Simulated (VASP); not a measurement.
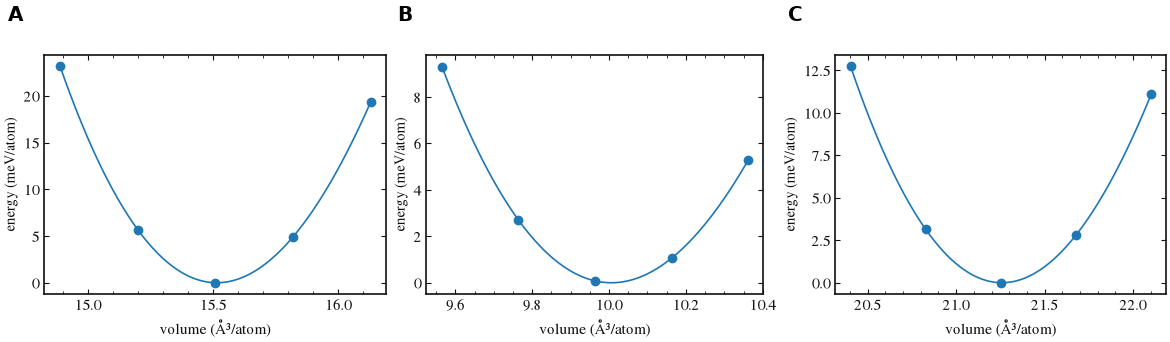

Each panel shows the energy against volume for one of these solids: Hf, Im-3m (No. 229); MgO₂, R-3m (No. 166); TaRu, Pm-3m (No. 221).

Computed with VASP 6.6.1: plane-wave DFT, no spin polarisation; energies at scaled volumes of the given cell, shape and fractions fixed, counted from the fit's minimum, third-order Birch-Murnaghan fit. Level: PBEsol.

Question: Which panel belongs to which solid?

Answer: A is TaRu (energy from 0.00 meV/atom to 23.15 meV/atom, V0 15.52 Å³/atom, B0 273 GPa); B is MgO₂ (energy from 0.08 meV/atom to 9.31 meV/atom, V0 10.01 Å³/atom, B0 142 GPa); C is Hf (energy from 0.00 meV/atom to 12.74 meV/atom, V0 21.26 Å³/atom, B0 112 GPa).

For MgO₂, limits of the calculation: the atomic fractions, and in a volume scan the shape, are frozen while scaling, which makes layered, chain and framework solids too stiff.

Time and hardware: 16 timed runs behind this (PBEsol equation of state) needed 3.9 s to 2 min of wall time each (median 13 s), on one MPI rank of Intel Xeon 6975P-C (Granite Rapids) or Intel Xeon Platinum 8488C (Sapphire Rapids). The hosts were shared with other jobs, which can slow a run.
